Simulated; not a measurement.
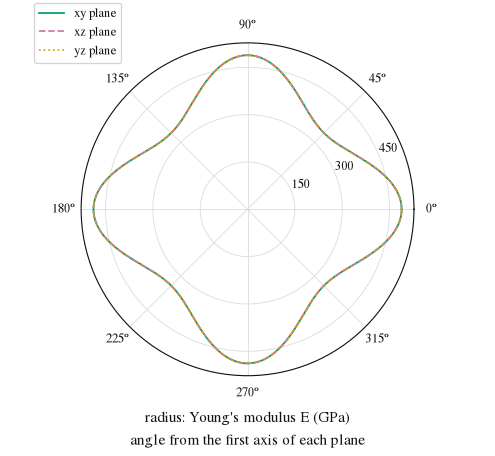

The plot gives the computed Young's modulus as a function of direction in the xy, xz and yz planes for ZrN, space group Fm-3m (No. 225).

The given structure:
```yaml
crystal:
  lattice:
    - [0.00000, 2.29789, 2.29789]
    - [2.29789, 0.00000, 2.29789]
    - [2.29789, 2.29789, 0.00000]
  atoms:
    - { symbol: Zr, position: [0.00000, 0.00000, 0.00000] }
    - { symbol: N, position: [0.50000, 0.50000, 0.50000] }
```

Computed with an electronic-structure code: elastic stress-strain coefficients at zero temperature from small strains of the given cell, Voigt order xx yy zz yz xz xy, Cartesian axes of the cell vectors; plane waves with PAW datasets, Γ-centred k mesh. Level: PBE, no spin polarisation.

```
         setting        value
     wave cutoff       420 eV
          k mesh     20×20×20
     occupations  Fermi–Dirac
  smearing width      0.15 eV
            ions      relaxed
strain amplitude        0.005
```

> How anisotropic is Young's modulus?

Over all directions E runs from 311 to 488 GPa, a ratio of 1.57.

> What is E along the Cartesian axes and along their diagonal?

E is 488 GPa along x, y and z alike, and 311 GPa along the body diagonal x + y + z.

Limits of the calculation: metal sensitive to the k mesh; no spin polarisation, a magnetic state may lie lower.

Time and hardware: the PBE elastic-constant run behind this (2 atoms in its input) took 2.8 min (wall time) on one thread of AMD EPYC 7R43 (Zen 3), with a peak memory of 0.71 GiB. Launch command: `dft run input.yaml --threads 1 --pin off --max-ram 2560MiB --backend cpu --events-out ev --progress --plain --runs-dir out`. The host was shared with other jobs. The program was a development build.
